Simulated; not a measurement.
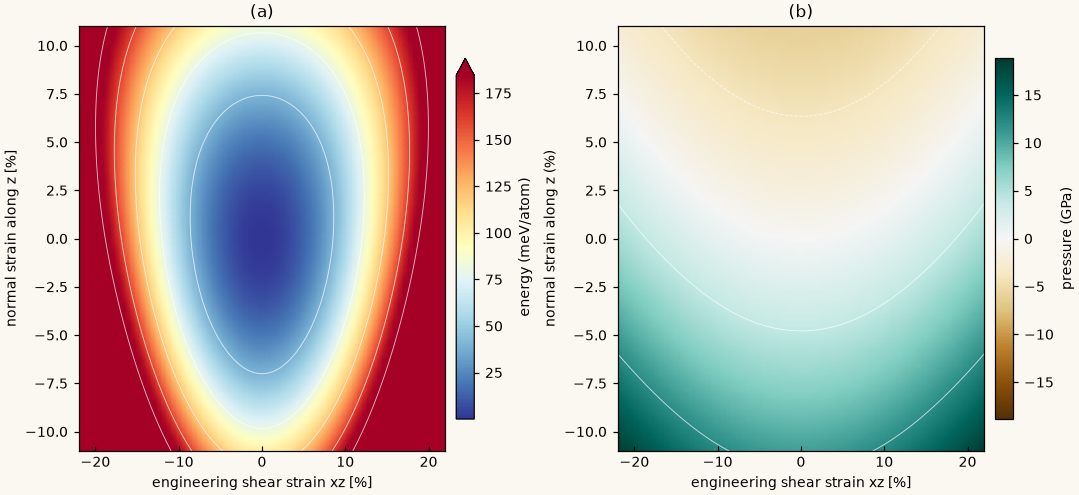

ZnSnP₂ (I-42d, No. 122; 8 atoms in the cell). The energy is mapped over two homogeneous strains (x along [1 0 0], y along [0 1 0], z along [0 0 1] of the conventional cell). First axis: engineering shear strain xz. Second axis: normal strain along z. Nothing is relaxed (fractional coordinates fixed). The scan uses a 7 × 7 grid; 28 points were computed and 21 follow by symmetry. Points are written as (first, second). All energies are given in meV/atom relative to the lowest grid point. The band gap closes in part of the range. Method: DFT PBEsol, scalar-relativistic, plane waves, PAW. Settings: cutoff 520 eV, k-mesh 8×8×8, gaussian smearing 0.05 eV, no spin polarisation.

Panel (a) is the energy and panel (b) the computed pressure on the same grid.

Drawn: a smooth colour map with a few white contour lines, one colour for all values above the top of the scale. Between grid points the surface is interpolated.

**How does the pressure vary over the map, and what is it at the lowest grid point?**

It runs from −6.1 GPa at (0.0 %, 11.0 %) to 18.9 GPa at (−22.0 %, −11.0 %). At the lowest grid point, (0.0 %, 0.0 %), it is 0.0 GPa.

Timing: the run behind this (8 atoms in its input) took 19 min of wall time on 2 threads of Intel Xeon 6975P-C (Granite Rapids). The command was `dft run input.yaml --threads 2 --pin off --max-ram 4096MiB --backend cpu --events-out ev --progress --plain --runs-dir out`. The host was shared, and the program was a development build.
